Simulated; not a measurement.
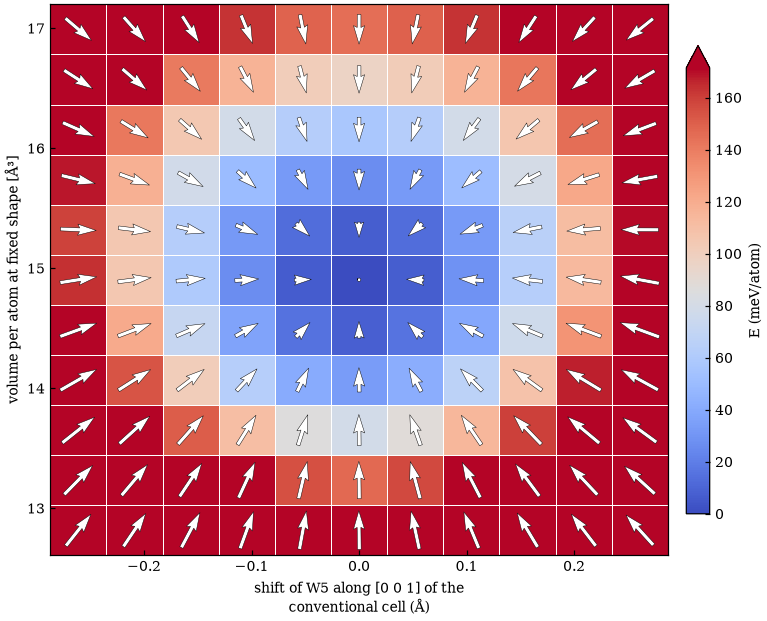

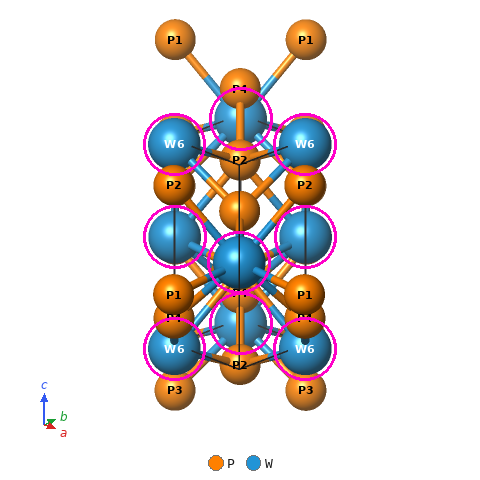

Energy landscape of P₂W (Cmc2_1, No. 36; 6 atoms in the cell). The energy is mapped over a free internal coordinate and the cell. The first coordinate is: shift of W5 along [0 0 1] of the conventional cell, Cartesian (0 0 1), its symmetry partners moved as symmetry demands (measured in the relaxed cell); the second: volume per atom at fixed shape. Nothing is relaxed (all other coordinates fixed). The grid has 11 × 11 points. Points are written as (first, second). Energies: meV/atom, counted from the lowest grid point. The cutoff or the k-mesh is coarse on purpose, so the values aren't converged. The lowest point has no gap; 6 points of the grid have one on the k-mesh. Level of theory: DFT PBE, scalar-relativistic, plane waves, PAW. Settings: cutoff 420 eV, k-mesh 6×6×4 in the order of the run's cell vectors, gaussian smearing 0.15 eV, no spin polarisation.

The picture shows one coloured cell a grid point, arrows along the force (downhill), their lengths compressed, one colour for all values above the top of the scale. The second picture is the structure at the lowest point

Question: Where are the lowest and the highest points?

Answer: The lowest grid point is at (0.000 Å, 14.90 Å³). The highest grid point, (0.261 Å, 12.82 Å³), lies 510 meV/atom above the lowest.

The values on the grid:

```
second ↓, first →  −0.261  −0.209  −0.157  −0.104  −0.052  0.000  0.052  0.104  0.157  0.209  0.261
            16.99     257     217     185     163     149    145    149    163    186    219    260
            16.57     219     175     141     117     102     97    102    117    142    178    223
            16.16     189     142     105      78      62     57     62     79    106    145    195
            15.74     168     118      78      50      32     27     32     50     80    122    177
            15.32     159     105      63      32      13      7     13     33     65    111    170
            14.90     163     106      60      27       7      0      7     28     64    113    178
            14.49     183     121      72      36      15      8     16     39     77    131    201
            14.07     220     154     101      63      41     33     42     66    108    167    243
            13.65     277     207     151     111      86     78     88    115    160    224    306
            13.23     359     284     224     181     155    147    157    187    236    304    393
            12.82     468     388     324     279     251    243    254    286    339    413    510
```

Time for the 121 points that were run: 3.9 min on 4 threads of Arm Neoverse V2 (shared host).
